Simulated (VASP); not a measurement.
# ZnSnO$_{3}$: dielectric calculation (part 1 of 2)

- system: ZnSnO$_{3}$ (R-3, 10 atoms in the cell)
- method: Kohn-Sham DFT of a periodic cell, PBE, VASP PAW PBE potentials, recommended, no spin polarisation (VASP 6.6.1)

The structure derives from a Materials Project entry. It belongs to a series of runs on one base structure; here: grid = ENCUT=300 k=6x6x6 EDIFF=1e-08 PREC=Accurate LREAL=False SIGMA=0.01.

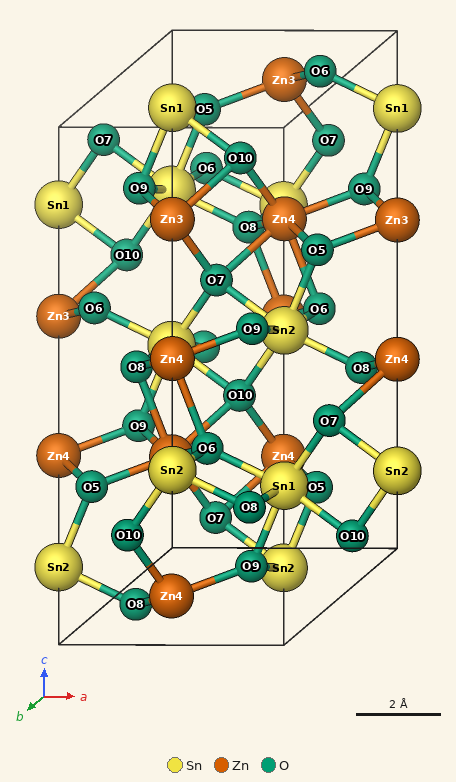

The structure (ball-and-stick view of the cell 3 times as large as that of the calculation, set on its symmetry axes, seen at an oblique angle; atoms are numbered from 1 in the order of the input). Near neighbours in the crystal (not all of them lie inside the picture): Sn has 6 O at 2.07 to 2.15 Å; Zn has 6 O at 2.06 to 2.34 Å; O has 2 Sn at 2.07 to 2.15 Å and 2 Zn at 2.06 to 2.34 Å.

### Summary

```json
{"quantity": "outcome", "value": "converged"}
{"quantity": "space group (tolerance 0.01 Å)", "value": "R-3 (148)"}
{"quantity": "electrons treated", "value": "88"}
{"quantity": "Fermi energy of the self-consistent step", "value": "3.789 eV"}
{"quantity": "gap on the k-point mesh", "value": "1.25 eV"}
{"quantity": "ε∞ (xx, yy, zz)", "value": "4.94, 4.94, 4.74"}
{"quantity": "hardware", "value": "1 thread of Intel Xeon (Granite Rapids), 176 GiB of memory available, shared host"}
{"quantity": "wall time", "value": "12 min"}
{"quantity": "peak memory", "value": "0.71 GiB"}
```

### Notes

Settings chosen away from the usual ones: grid = ENCUT=300 k=6x6x6 EDIFF=1e-08 PREC=Accurate LREAL=False SIGMA=0.01. The settings depart from the standard set-up of this series, which can bear on the numbers.

### INCAR
```
ALGO     = Normal         # electronic algorithm
EDIFF    = 1E-8           # SCF threshold, eV
ENCUT    = 300            # plane-wave cutoff, eV
GGA      = PE             # functional
ISIF     = 2              # what is computed and relaxed
ISMEAR   = 0              # smearing method
LASPH    = T              # aspherical terms in the spheres
LCHARG   = F              # write CHGCAR
LEPSILON = T              # dielectric tensor by DFPT
LREAL    = F              # projectors in reciprocal space
LWAVE    = F              # write WAVECAR
NELM     = 100            # most SCF steps
PREC     = Accurate       # precision mode
SIGMA    = 0.01           # smearing width, eV
```

### KPOINTS
```
k-points
0
Gamma
  6 6 6
```

### POSCAR
```
ZnSnO3
1.0
    2.6895127875      1.5527909318      4.7649044127
   -2.6895127875      1.5527909318      4.7649044127
    0.0000000000     -3.1055818637      4.7649044127
Sn Zn O
2 2 6
Direct
    0.8500380000      0.8500380000      0.8500380000
    0.1499620000      0.1499620000      0.1499620000
    0.6345380000      0.6345380000      0.6345380000
    0.3654620000      0.3654620000      0.3654620000
    0.2401540000      0.9500130000      0.5542380000
    0.5542380000      0.2401540000      0.9500130000
    0.9500130000      0.5542380000      0.2401540000
    0.4457620000      0.7598460000      0.0499870000
    0.7598460000      0.0499870000      0.4457620000
    0.0499870000      0.4457620000      0.7598460000
```

Command:
```bash
cat potpaw_PBE.64/Sn_d/POTCAR potpaw_PBE.64/Zn/POTCAR potpaw_PBE.64/O/POTCAR > POTCAR
mpirun -np 1 vasp_std > vasp.out
```

### OSZICAR
```
N       E                     dE             d eps       ncg     rms          rms(c)
DAV:   1     0.948122698633E+03    0.94812E+03   -0.30755E+04  4460   0.186E+03
DAV:   2     0.973987569059E+02   -0.85072E+03   -0.82112E+03  4512   0.525E+02
DAV:   3    -0.533505366574E+02   -0.15075E+03   -0.14867E+03  4448   0.211E+02
DAV:   4    -0.624691172785E+02   -0.91186E+01   -0.89996E+01  5080   0.564E+01
DAV:   5    -0.627206545010E+02   -0.25154E+00   -0.25071E+00  4896   0.943E+00    0.176E+01
DAV:   6    -0.551757697154E+02    0.75449E+01   -0.20124E+01  7500   0.826E+01    0.897E+00
DAV:   7    -0.556468378966E+02   -0.47107E+00   -0.79735E+00  4472   0.129E+01    0.614E+00
DAV:   8    -0.556712759498E+02   -0.24438E-01   -0.23631E+00  6416   0.157E+01    0.263E+00
DAV:   9    -0.554678753746E+02    0.20340E+00   -0.86083E-01  6984   0.147E+01    0.262E-01
DAV:  10    -0.554796639947E+02   -0.11789E-01   -0.11799E-01  4456   0.179E+00    0.243E-01
[... 122 further cycles ...]
RMM:   5    -0.130570391762E+01   -0.42223E-01   -0.11026E-02  8044   0.505E-01    0.101E-01
RMM:   6    -0.130565487676E+01    0.49041E-04   -0.18677E-03  7899   0.182E-01    0.502E-02
RMM:   7    -0.130764897283E+01   -0.19941E-02   -0.24944E-04  7732   0.689E-02    0.761E-03
RMM:   8    -0.130815320831E+01   -0.50424E-03   -0.35960E-05  8289   0.195E-02    0.367E-03
RMM:   9    -0.130815984379E+01   -0.66355E-05   -0.76949E-06  8376   0.495E-03    0.161E-03
RMM:  10    -0.130817322183E+01   -0.13378E-04   -0.36536E-06  8048   0.182E-03    0.543E-04
RMM:  11    -0.130816817096E+01    0.50509E-05   -0.20989E-06  8619   0.824E-04    0.117E-04
RMM:  12    -0.130817079617E+01   -0.26252E-05   -0.21227E-06  8682   0.412E-04    0.553E-05
RMM:  13    -0.130816989808E+01    0.89808E-06   -0.90799E-07  7827   0.352E-04    0.123E-05
RMM:  14    -0.130817024883E+01   -0.35074E-06   -0.26431E-06  6077   0.278E-04    0.387E-06
```

### Parts of OUTCAR
```
EDIFF = 1E-8
   ENCUT = 300
   GGA = PE
   ISIF = 2
   ISMEAR = 0
   LASPH = T
   LEPSILON = T
   LREAL = F
   NELM = 100
   PREC = Accurate

 Found     40 irreducible k-points:

 Following reciprocal coordinates:
            Coordinates               Weight
  0.000000  0.000000  0.000000      1.000000
  0.166667  0.000000 -0.000000      6.000000
  0.333333  0.000000  0.000000      6.000000
  0.500000  0.000000  0.000000      3.000000
  0.166667  0.166667 -0.000000      6.000000
  0.333333  0.166667 -0.000000      6.000000
   k-points           NKPTS =     40   k-points in BZ     NKDIM =     40   number of bands    NBANDS=     52
   number of dos      NEDOS =    301   number of ions     NIONS =     10
   total plane-waves  NPLWV =  32768
   dimension x,y,z NGX =    32 NGY =   32 NGZ =   32
   dimension x,y,z NGXF=    64 NGYF=   64 NGZF=   64
   ions per type =               2   2   6
   NGX,Y,Z   is equivalent  to a cutoff of   9.35,  9.35,  9.35 a.u.
   NGXF,Y,Z  is equivalent  to a cutoff of  18.71, 18.71, 18.71 a.u.
 SYSTEM =  unknown system
   PREC   = accura    normal or accurate (medium, high low for compatibility)
   ISTART =      0    job   : 0-new  1-cont  2-samecut
   ICHARG =      2    charge: 1-file 2-atom 10-const
   ISPIN  =      1    spin polarized calculation?
   LNONCOLLINEAR =      F non collinear calculations
   LSORBIT =      F    spin-orbit coupling
   LASPH  =      T    aspherical Exc in radial PAW
   ENCUT  =  300.0 eV  22.05 Ry    4.70 a.u.   8.03  8.03  8.03*2*pi/ulx,y,z
   NELM   =    100;   NELMIN=  2; NELMDL= -5     # of ELM steps
   EDIFF  = 0.1E-07   stopping-criterion for ELM
   LREAL  =      F    real-space projection
   EDIFFG = 0.1E-06   stopping-criterion for IOM
   NSW    =      0    number of steps for IOM
   IBRION =     -1    ionic relax: 0-MD 1-quasi-New 2-CG
   NFREE  =      0    steps in history (QN), initial steepest desc. (CG)
   ISIF   =      2    stress and relaxation
   ISYM   =      2    0-nonsym 1-usesym 2-fastsym
   POTIM  = 0.5000    time-step for ionic-motion
   TEBEG  =    0.0;   TEEND  =   0.0 temperature during run
   PSTRESS=    0.0 pullay stress
   NELECT =      88.0000    total number of electrons
   NUPDOWN=      -1.0000    fix difference up-down
   EMIN   =  10.00;   EMAX   =-10.00  energy-range for DOS
   EFERMI =   0.00;   METHOD = LEGACY
   ISMEAR =     0;   SIGMA  =   0.01  broadening in eV -4-tet -1-fermi 0-gaus
   EFERMI_NEDOS =   21; number of points for ismear=-14 and -15
   IALGO  =     38    algorithm
   IMIX   =      4    mixing-type and parameters
     AMIX     =   0.40;   BMIX     =  1.00
     AMIX_MAG =   1.60;   BMIX_MAG =  1.00
  volume/ion in A,a.u.               =      11.94        80.57
  Fermi-wavevector in a.u.,A,eV,Ry     =   1.478785  2.794498 29.753290  2.186805
  Thomas-Fermi vector in A             =   2.593023
   LORBIT       =      0    0 simple, 1 ext, 2 COOP (PROOUT), +10 PAW based schemes
   GGA     = PE    functional components
   LHFCALC =     F    Hartree Fock is set to
   AEXX    =    0.0000 exact exchange contribution
   IVDW    =     0    specifies the selected vdW correction
   LEPSILON=     T    determine dielectric tensor
   LRPA    =     F    only Hartree local field effects (RPA)
 non-spin polarized calculation
 Gauss-broadening in eV      SIGMA  =   0.01
  energy-cutoff  :      300.00
  volume of cell :      119.40
 maximum number of plane-waves:      1425
   NGX = 17   NGY = 17   NGZ = 17

--------------------------------------- Ionic step        1  -------------------------------------------

 number of electron      88.0000051 magnetization

 E-fermi :   3.7894     XC(G=0): -11.1960     alpha+bet :-11.7136

 val. band max:        3.7306010495   @ k =  -0.3333  -0.0000  -0.1667
 cond. band min:       4.9856501274   @ k =   0.0000   0.0000   0.0000
 fundamental gap:      1.2550490780
 Fermi energy:         3.7893638651

 k-point     1 :       0.0000    0.0000    0.0000
  band No.  band energies     occupation
      1     -16.5551      2.00000
      2     -16.5551      2.00000
      3     -16.3073      2.00000
      4     -16.3073      2.00000
      5     -16.0285      2.00000
      6     -15.9579      2.00000
      7     -15.9236      2.00000
      8     -15.9236      2.00000
      9     -15.8946      2.00000
     10     -15.8946      2.00000
     11     -14.5293      2.00000
     12     -12.9035      2.00000
     13     -12.6292      2.00000
     14     -12.6292      2.00000
     15     -11.9234      2.00000
     16     -11.9234      2.00000
     17      -2.9161      2.00000
     18      -2.7849      2.00000
     19      -1.1744      2.00000
     20      -1.1744      2.00000
     21      -0.7775      2.00000
     22      -0.7775      2.00000
     23      -0.7307      2.00000
     24      -0.4369      2.00000
     25      -0.4369      2.00000
     26      -0.2743      2.00000
     27      -0.2743      2.00000
     28      -0.0948      2.00000
     29       0.0939      2.00000
     30       0.0939      2.00000
     31       0.4406      2.00000
     32       0.7036      2.00000
     33       1.1300      2.00000
     34       1.1307      2.00000
     35       1.1307      2.00000
     36       2.8619      2.00000
     37       2.8619      2.00000
     38       3.0513      2.00000
     39       3.0513      2.00000
     40       3.3830      2.00000
     41       3.4007      2.00000
     42       3.4007      2.00000
     43       3.6523      2.00000
     44       3.6523      2.00000
     45       4.9857      0.00000
     46       9.0783      0.00000
     47       9.8142      0.00000
     48      11.2551      0.00000
     49      12.5453      0.00000
     50      12.6338      0.00000
     51      12.6338      0.00000
     52      13.3593      0.00000

 k-point     2 :       0.1667    0.0000   -0.0000
  band No.  band energies     occupation
      1     -16.5998      2.00000
      2     -16.5698      2.00000
      3     -16.2895      2.00000
      4     -16.2562      2.00000
      5     -16.0275      2.00000
      6     -15.9721      2.00000
      7     -15.9388      2.00000
      8     -15.9225      2.00000
      9     -15.8825      2.00000
     10     -15.8783      2.00000
     11     -14.4326      2.00000
     12     -12.9285      2.00000
     13     -12.7837      2.00000
     14     -12.6196      2.00000
     15     -11.9387      2.00000
     16     -11.8986      2.00000
     17      -2.9050      2.00000
     18      -2.7099      2.00000
     19      -1.3565      2.00000
     20      -1.0955      2.00000
     21      -0.9782      2.00000
     22      -0.7216      2.00000
     23      -0.6022      2.00000
     24      -0.4381      2.00000
     25      -0.4107      2.00000
     26      -0.2528      2.00000
     27      -0.2059      2.00000
     28      -0.0962      2.00000
     29       0.0033      2.00000
     30       0.1955      2.00000
     31       0.4367      2.00000
     32       0.8707      2.00000
     33       1.2068      2.00000
     34       1.2959      2.00000
     35       1.6199      2.00000
     36       2.1747      2.00000
     37       2.5748      2.00000
     38       2.9188      2.00000
     39       3.0335      2.00000
     40       3.1563      2.00000
     41       3.2669      2.00000
     42       3.3493      2.00000
     43       3.5868      2.00000
     44       3.7169      2.00000
     45       5.8572      0.00000
     46       9.1082      0.00000
     47      10.0116      0.00000
     48      10.9303      0.00000
     49      11.6111      0.00000
     50      12.4623      0.00000
     51      12.9603      0.00000
     52      13.4091      0.00000

 k-point     3 :       0.3333    0.0000    0.0000
  band No.  band energies     occupation
      1     -16.6622      2.00000
      2     -16.5940      2.00000
      3     -16.2620      2.00000
      4     -16.1821      2.00000
      5     -16.0271      2.00000
      6     -15.9971      2.00000
      7     -15.9544      2.00000
      8     -15.9083      2.00000
      9     -15.8724      2.00000
     10     -15.8609      2.00000
     11     -14.1463      2.00000
     12     -13.2095      2.00000
     13     -12.9565      2.00000
     14     -12.5870      2.00000
     15     -11.9681      2.00000
     16     -11.8685      2.00000
     17      -2.8692      2.00000
     18      -2.5013      2.00000
     19      -1.6626      2.00000
     20      -1.1203      2.00000
     21      -0.8848      2.00000
     22      -0.7221      2.00000
     23      -0.6458      2.00000
     24      -0.3963      2.00000
     25      -0.3434      2.00000
     26      -0.1969      2.00000
     27      -0.1730      2.00000
     28      -0.0234      2.00000
     29       0.0116      2.00000
     30       0.3961      2.00000
     31       0.5269      2.00000
     32       0.9850      2.00000
     33       1.1291      2.00000
     34       1.5929      2.00000
     35       1.7333      2.00000
     36       2.1271      2.00000
     37       2.4065      2.00000
     38       2.5333      2.00000
     39       2.7842      2.00000
     40       2.8546      2.00000
     41       3.1425      2.00000
     42       3.1883      2.00000
     43       3.5050      2.00000
     44       3.7263      2.00000
     45       7.2353      0.00000
     46       8.9218      0.00000
     47      10.0436      0.00000
     48      10.1885      0.00000
     49      11.4831      0.00000
     50      12.1526      0.00000
     51      12.9634      0.00000
     52      13.8442      0.00000
```
